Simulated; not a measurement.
## Field-gradient calculation, with input and output: LuB$_{3}$H$_{12}$ (part 2 of 2)

Continued. System: LuB$_{3}$H$_{12}$ (Fm-3c, 32 atoms in the cell). Method: DFT, PBE, plane waves, PAW, no spin polarisation; cutoff 420 eV, 5×5×5 k-mesh, Fermi–Dirac smearing of 0.025 eV. The structure derives from a Materials Project entry.

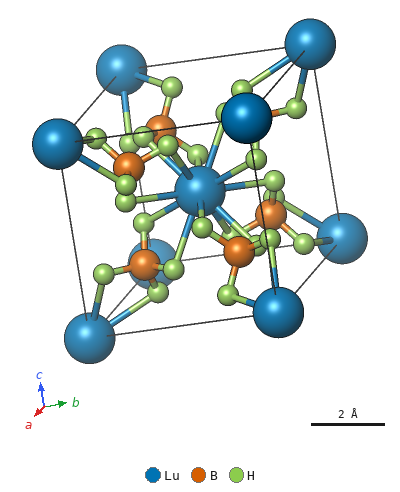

The structure (ball-and-stick view of the cell of the calculation, seen slightly off an axis).

### Output, continued
```
  atom  29  H  V_zz =    +1.660640   η = 0.2328   by run symmetry: not_imposed   C_q = +0.1148 MHz
            electrostatic potential = -37.227582 V   contact ρ = 3.138716 e/Å³
  atom  30  H  V_zz =    +1.660639   η = 0.2328   by run symmetry: not_imposed   C_q = +0.1148 MHz
            electrostatic potential = -37.227586 V   contact ρ = 3.138716 e/Å³
  atom  31  H  V_zz =    +1.660639   η = 0.2328   by run symmetry: not_imposed   C_q = +0.1148 MHz
            electrostatic potential = -37.227581 V   contact ρ = 3.138715 e/Å³
  atom  32  H  V_zz =    +1.660640   η = 0.2328   by run symmetry: not_imposed   C_q = +0.1148 MHz
            electrostatic potential = -37.227584 V   contact ρ = 3.138716 e/Å³
--- Band table (eV; the first three rows and the last of 63) ---
  k-point 0: bands = ["-54.6213", "-54.6213", "-25.3200", "-25.3200", "-25.3200", "-25.3176", "-25.3176", "-25.3176", "-8.6963", "-7.1020", "-7.1020", "-7.1020", "-6.9143", "-6.9143", "-4.7257", "-3.5194", "-3.5194", "-3.5194", "-3.4060", "-3.4060", "-3.4060", "-3.4051", "-3.4051", "-3.4051", "-3.3549", "-3.3549", "-3.3549", "-3.3270", "-3.3261", "-3.3130", "-3.3130", "-3.3130", "-3.1668", "-3.1668", "-3.1668", "-2.3853", "-2.3853", "-1.6925", "-1.6925", "-1.6925", "-1.2456", "-1.2456", "-1.2456", "-0.7848", "-0.7848", "-0.7848", "3.8312", "3.8312", "3.8312", "5.8997", "6.1532", "6.1532", "6.3555", "6.3555", "6.3555", "6.4512", "6.6019", "6.6019", "7.2333", "7.5628", "7.5628", "7.5628", "8.1069", "8.1069", "8.1069", "10.4112", "10.4112", "10.4357", "10.4357", "10.4357", "11.3686", "11.6172", "11.6172", "11.6172", "11.7507", "11.7507", "11.7507", "13.1282"]
  k-point 1: bands = ["-54.6213", "-54.6213", "-25.3197", "-25.3197", "-25.3197", "-25.3179", "-25.3179", "-25.3179", "-8.5954", "-7.3612", "-7.0918", "-7.0918", "-6.9411", "-6.9411", "-4.4304", "-3.4713", "-3.4713", "-3.4675", "-3.4107", "-3.4095", "-3.4095", "-3.3752", "-3.3700", "-3.3700", "-3.3656", "-3.3292", "-3.3292", "-3.3269", "-3.3261", "-3.2993", "-3.2993", "-3.2586", "-3.2444", "-3.0756", "-3.0756", "-2.3773", "-2.3773", "-1.9162", "-1.9162", "-1.6368", "-1.4206", "-1.2410", "-1.2410", "-0.9928", "-0.8935", "-0.8935", "4.0435", "4.0435", "4.0443", "5.8803", "5.9438", "5.9438", "6.1817", "6.3161", "6.3161", "6.6618", "6.7183", "6.7183", "7.3075", "7.9719", "7.9719", "8.0636", "8.4587", "8.4587", "8.6244", "9.8556", "9.9578", "9.9578", "10.3213", "10.3213", "10.5827", "10.7583", "11.2518", "11.2518", "11.5019", "11.5651", "11.5651", "12.7097"]
  k-point 2: bands = ["-54.6213", "-54.6213", "-25.3192", "-25.3192", "-25.3192", "-25.3185", "-25.3185", "-25.3185", "-8.3026", "-7.8564", "-7.0582", "-7.0582", "-7.0013", "-7.0013", "-3.9288", "-3.5634", "-3.4393", "-3.4393", "-3.4333", "-3.4218", "-3.4218", "-3.4162", "-3.3457", "-3.3457", "-3.3365", "-3.3336", "-3.3336", "-3.3266", "-3.3264", "-3.3194", "-3.0470", "-3.0470", "-2.8966", "-2.8966", "-2.8175", "-2.4067", "-2.4067", "-2.3150", "-2.3150", "-2.0557", "-1.4826", "-1.2659", "-1.2375", "-1.2375", "-1.1092", "-1.1092", "4.5399", "4.5674", "4.5674", "5.1708", "5.2374", "5.2374", "6.7194", "6.7195", "6.8755", "6.9170", "6.9170", "7.1257", "7.7847", "8.5151", "8.7230", "8.7230", "8.7968", "8.8905", "8.8905", "9.1812", "9.3848", "9.3848", "9.7861", "10.1422", "10.2811", "10.2811", "10.4487", "10.4487", "10.8674", "10.9921", "10.9921", "11.4191"]
  k-point 62: bands = ["-54.6213", "-54.6213", "-25.3201", "-25.3193", "-25.3193", "-25.3183", "-25.3183", "-25.3176", "-8.1165", "-8.0160", "-7.1624", "-7.0948", "-7.0051", "-6.9711", "-3.6720", "-3.6023", "-3.4405", "-3.4393", "-3.4265", "-3.4197", "-3.4192", "-3.4107", "-3.3517", "-3.3459", "-3.3339", "-3.3324", "-3.3290", "-3.3266", "-3.3264", "-3.3158", "-2.9682", "-2.9628", "-2.8685", "-2.7515", "-2.7134", "-2.7075", "-2.5309", "-2.3275", "-2.0810", "-2.0302", "-1.5117", "-1.4764", "-1.3818", "-1.2975", "-1.2180", "-1.2109", "4.5773", "4.7680", "4.7762", "5.1984", "5.3088", "5.3502", "6.7019", "6.7219", "6.7997", "6.8211", "7.2923", "7.3292", "8.0295", "8.0785", "8.6814", "8.7014", "8.8654", "9.0268", "9.0326", "9.0715", "9.2446", "9.2825", "9.5962", "9.7358", "9.8510", "10.3084", "10.5123", "10.7149", "10.9045", "11.0075", "11.0364", "11.5403"]
--- Löwdin populations: 32 sites ---
  site symbol       q [e]
     0     Lu     23.9176
     1     Lu     23.9176
     2      B      3.5361
     3      B      3.5361
     4      B      3.5361
     5      B      3.5361
     6      B      3.5361
     7      B      3.5361
     8      H      0.9257
     9      H      0.9257
    10      H      0.9257
    11      H      0.9257
    12      H      0.9257
    13      H      0.9257
    14      H      0.9257
    15      H      0.9257
    16      H      0.9257
    17      H      0.9257
    18      H      0.9257
    19      H      0.9257
    20      H      0.9257
    21      H      0.9257
    22      H      0.9257
    23      H      0.9257
    24      H      0.9257
    25      H      0.9257
    26      H      0.9257
    27      H      0.9257
    28      H      0.9257
    29      H      0.9257
    30      H      0.9257
    31      H      0.9257
  spilling = 0.007951 (of n_electrons = 92.000000)
```

### File populations.tsv
```
# site	symbol	l	j	q
# orbitals = lowdin
# n_electrons = 92.000000
# spilling = 0.007951
# projection_atom_Lu: [Kr 4d10] 4f14 5s2 5p6 5d1 6s2
0	Lu	0_5S	-	1.982187
0	Lu	0_6S	-	0.247861
0	Lu	1_5P	-	5.991698
0	Lu	2_5D	-	1.701792
0	Lu	3_4F	-	13.994072
1	Lu	0_5S	-	1.982187
1	Lu	0_6S	-	0.247861
1	Lu	1_5P	-	5.991699
1	Lu	2_5D	-	1.701795
1	Lu	3_4F	-	13.994072
2	B	0_2S	-	0.785953
2	B	1_2P	-	2.750193
3	B	0_2S	-	0.785954
3	B	1_2P	-	2.750195
4	B	0_2S	-	0.785953
4	B	1_2P	-	2.750193
5	B	0_2S	-	0.785954
5	B	1_2P	-	2.750194
6	B	0_2S	-	0.785954
6	B	1_2P	-	2.750195
7	B	0_2S	-	0.785954
7	B	1_2P	-	2.750194
8	H	0_1S	-	0.925684
9	H	0_1S	-	0.925684
10	H	0_1S	-	0.925684
11	H	0_1S	-	0.925684
12	H	0_1S	-	0.925684
13	H	0_1S	-	0.925684
14	H	0_1S	-	0.925684
15	H	0_1S	-	0.925684
16	H	0_1S	-	0.925684
17	H	0_1S	-	0.925684
18	H	0_1S	-	0.925684
19	H	0_1S	-	0.925684
20	H	0_1S	-	0.925684
21	H	0_1S	-	0.925684
22	H	0_1S	-	0.925684
23	H	0_1S	-	0.925684
24	H	0_1S	-	0.925684
25	H	0_1S	-	0.925684
26	H	0_1S	-	0.925684
27	H	0_1S	-	0.925684
28	H	0_1S	-	0.925684
29	H	0_1S	-	0.925684
30	H	0_1S	-	0.925684
31	H	0_1S	-	0.925684
```

### File rho_z.tsv
```
# z_ang	rho[e/angstrom^3]
# format = dft-planar-average/11
# lattice	0.000000000	5.382871000	5.382871000
# lattice	5.382871000	0.000000000	5.382871000
# lattice	5.382871000	5.382871000	0.000000000
# sites	32
# site	71	5.382871000	5.382871000	5.382871000
# site	71	0.000000000	0.000000000	0.000000000
# site	5	5.382871000	5.382871000	8.074306500
# site	5	5.382871000	5.382871000	2.691435500
# site	5	5.382871000	8.074306500	5.382871000
# site	5	5.382871000	2.691435500	5.382871000
# site	5	8.074306500	5.382871000	5.382871000
# site	5	2.691435500	5.382871000	5.382871000
# site	1	5.382871000	4.356777364	3.368223871
# site	1	5.382871000	6.408964636	7.397518129
# site	1	5.382871000	4.356777364	7.397518129
# site	1	5.382871000	6.408964636	3.368223871
# site	1	4.356777364	3.368223871	5.382871000
# site	1	6.408964636	7.397518129	5.382871000
# site	1	4.356777364	7.397518129	5.382871000
# site	1	6.408964636	3.368223871	5.382871000
# site	1	3.368223871	5.382871000	4.356777364
# site	1	7.397518129	5.382871000	6.408964636
# site	1	7.397518129	5.382871000	4.356777364
# site	1	3.368223871	5.382871000	6.408964636
# site	1	4.356777364	5.382871000	8.751094871
# site	1	6.408964636	5.382871000	2.014647129
# site	1	4.356777364	5.382871000	2.014647129
# site	1	6.408964636	5.382871000	8.751094871
# site	1	8.751094871	4.356777364	5.382871000
# site	1	2.014647129	6.408964636	5.382871000
# site	1	2.014647129	4.356777364	5.382871000
# site	1	8.751094871	6.408964636	5.382871000
# site	1	5.382871000	8.751094871	4.356777364
# site	1	5.382871000	2.014647129	6.408964636
# site	1	5.382871000	2.014647129	4.356777364
# site	1	5.382871000	8.751094871	6.408964636
0.000000	6.078758e-1
0.140973	5.733257e-1
0.281946	4.863446e-1
0.422918	3.840695e-1
0.563891	2.977582e-1
0.704864	2.379900e-1
0.845837	2.016741e-1
0.986809	1.846929e-1
1.127782	1.839032e-1
1.268755	1.946606e-1
1.409728	2.120192e-1
1.550700	2.303516e-1
1.691673	2.429957e-1
1.832646	2.478038e-1
1.973619	2.478039e-1
2.114591	2.429958e-1
2.255564	2.303516e-1
2.396537	2.120192e-1
2.537510	1.946606e-1
2.678482	1.839032e-1
2.819455	1.846929e-1
2.960428	2.016741e-1
3.101401	2.379900e-1
3.242374	2.977582e-1
3.383346	3.840695e-1
3.524319	4.863446e-1
3.665292	5.733258e-1
3.806265	6.078759e-1
3.947237	5.733258e-1
4.088210	4.863446e-1
4.229183	3.840696e-1
4.370156	2.977583e-1
4.511128	2.379900e-1
4.652101	2.016741e-1
4.793074	1.846928e-1
4.934047	1.839032e-1
5.075019	1.946606e-1
5.215992	2.120192e-1
5.356965	2.303516e-1
5.497938	2.429957e-1
5.638910	2.478038e-1
5.779883	2.478038e-1
5.920856	2.429957e-1
6.061829	2.303516e-1
6.202802	2.120191e-1
6.343774	1.946606e-1
6.484747	1.839032e-1
6.625720	1.846929e-1
6.766693	2.016741e-1
6.907665	2.379900e-1
7.048638	2.977582e-1
7.189611	3.840695e-1
7.330584	4.863446e-1
7.471556	5.733257e-1
```

### File v_z.tsv
```
# z_ang	v_es[eV]	v_tot[eV]
# format = dft-planar-average/11
# xc	pbe
# density_cutoff_ev	1680
# datasets	Lu=:simpson_from_first_knot:soft	B=:simpson_from_first_knot:soft	H=:simpson_from_first_knot:soft
# lattice	0.000000000	5.382871000	5.382871000
# lattice	5.382871000	0.000000000	5.382871000
# lattice	5.382871000	5.382871000	0.000000000
# sites	32
# site	71	5.382871000	5.382871000	5.382871000
# site	71	0.000000000	0.000000000	0.000000000
# site	5	5.382871000	5.382871000	8.074306500
# site	5	5.382871000	5.382871000	2.691435500
# site	5	5.382871000	8.074306500	5.382871000
# site	5	5.382871000	2.691435500	5.382871000
# site	5	8.074306500	5.382871000	5.382871000
# site	5	2.691435500	5.382871000	5.382871000
# site	1	5.382871000	4.356777364	3.368223871
# site	1	5.382871000	6.408964636	7.397518129
# site	1	5.382871000	4.356777364	7.397518129
# site	1	5.382871000	6.408964636	3.368223871
# site	1	4.356777364	3.368223871	5.382871000
# site	1	6.408964636	7.397518129	5.382871000
# site	1	4.356777364	7.397518129	5.382871000
# site	1	6.408964636	3.368223871	5.382871000
# site	1	3.368223871	5.382871000	4.356777364
# site	1	7.397518129	5.382871000	6.408964636
# site	1	7.397518129	5.382871000	4.356777364
# site	1	3.368223871	5.382871000	6.408964636
# site	1	4.356777364	5.382871000	8.751094871
# site	1	6.408964636	5.382871000	2.014647129
# site	1	4.356777364	5.382871000	2.014647129
# site	1	6.408964636	5.382871000	8.751094871
# site	1	8.751094871	4.356777364	5.382871000
# site	1	2.014647129	6.408964636	5.382871000
# site	1	2.014647129	4.356777364	5.382871000
# site	1	8.751094871	6.408964636	5.382871000
# site	1	5.382871000	8.751094871	4.356777364
# site	1	5.382871000	2.014647129	6.408964636
# site	1	5.382871000	2.014647129	4.356777364
# site	1	5.382871000	8.751094871	6.408964636
0.000000	1.399965e0	-5.322491e0
0.140973	1.447529e0	-5.293116e0
0.281946	1.461441e0	-5.328850e0
0.422918	1.436160e0	-5.425384e0
0.563891	1.507240e0	-5.435736e0
0.704864	1.749062e0	-5.276707e0
0.845837	2.209837e0	-4.906737e0
0.986809	2.666311e0	-4.568076e0
1.127782	2.817455e0	-4.571122e0
1.268755	2.288188e0	-5.282025e0
1.409728	1.262542e0	-6.500445e0
1.550700	2.327856e-1	-7.716707e0
1.691673	-5.645518e-1	-8.668688e0
1.832646	-1.000899e0	-9.194457e0
1.973619	-1.000899e0	-9.194459e0
2.114591	-5.645512e-1	-8.668690e0
2.255564	2.327864e-1	-7.716705e0
2.396537	1.262543e0	-6.500444e0
2.537510	2.288189e0	-5.282025e0
2.678482	2.817457e0	-4.571120e0
2.819455	2.666313e0	-4.568074e0
2.960428	2.209839e0	-4.906736e0
3.101401	1.749064e0	-5.276705e0
3.242374	1.507242e0	-5.435734e0
3.383346	1.436162e0	-5.425381e0
3.524319	1.461444e0	-5.328847e0
3.665292	1.447532e0	-5.293113e0
3.806265	1.399968e0	-5.322488e0
3.947237	1.447532e0	-5.293113e0
4.088210	1.461444e0	-5.328847e0
4.229183	1.436162e0	-5.425382e0
4.370156	1.507241e0	-5.435735e0
4.511128	1.749063e0	-5.276706e0
4.652101	2.209838e0	-4.906737e0
4.793074	2.666311e0	-4.568076e0
4.934047	2.817455e0	-4.571121e0
5.075019	2.288187e0	-5.282027e0
5.215992	1.262541e0	-6.500447e0
5.356965	2.327841e-1	-7.716707e0
5.497938	-5.645536e-1	-8.668691e0
5.638910	-1.000901e0	-9.194462e0
5.779883	-1.000901e0	-9.194460e0
5.920856	-5.645542e-1	-8.668690e0
6.061829	2.327832e-1	-7.716709e0
6.202802	1.262540e0	-6.500448e0
6.343774	2.288186e0	-5.282027e0
6.484747	2.817453e0	-4.571124e0
6.625720	2.666310e0	-4.568078e0
6.766693	2.209836e0	-4.906739e0
6.907665	1.749061e0	-5.276709e0
7.048638	1.507239e0	-5.435737e0
7.189611	1.436159e0	-5.425385e0
7.330584	1.461441e0	-5.328851e0
7.471556	1.447529e0	-5.293116e0
```

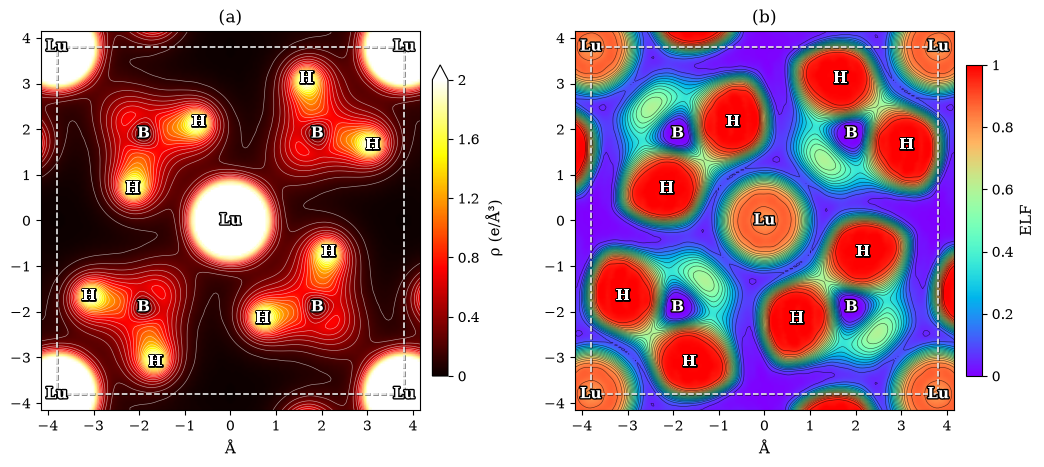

(a) valence pseudo-density; (b) ELF on the (110) plane of the calculation cell. The section cuts through Lu, B and H sites. B–H (1.23 Å): the density is about 1.1 e/Å³ at the midpoint; the ELF climbs to about 1 towards the hydrogen, as it does in any bond to H; a covalent bond by its length. Lu–H (2.26 Å): ρ is about 0.32 e/Å³ halfway, with its minimum of 0.23 e/Å³ about 1.3 Å from Lu; the ELF climbs to about 1 towards the hydrogen. Away from the nuclei the density in this plane falls to 0.006 e/Å³ at its lowest. The strong features right at Lu lie inside the PAW spheres (semicore, d or f shells) and say nothing about bonding. In a PAW calculation such maps are meaningful between the atoms, not at the nuclei.

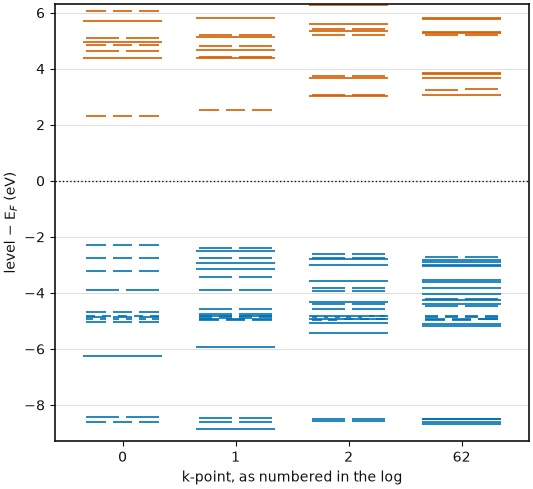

Kohn–Sham levels near the Fermi level (dotted) at the few k-points that the log prints; levels within 0.02 eV of each other stand side by side. Among these points the highest filled and lowest empty levels are 4.62 eV apart, which is the gap on the mesh.

The run behind this (32 atoms in its input) took 72 s (wall time) on one thread of AMD EPYC 9R45 (Zen 5). Command: `dft run input.yaml --threads 1 --pin off --max-ram 2560MiB --backend cpu --events-out ev --progress --plain --runs-dir out`. The host was shared, so the time is rough. The program was a development build.
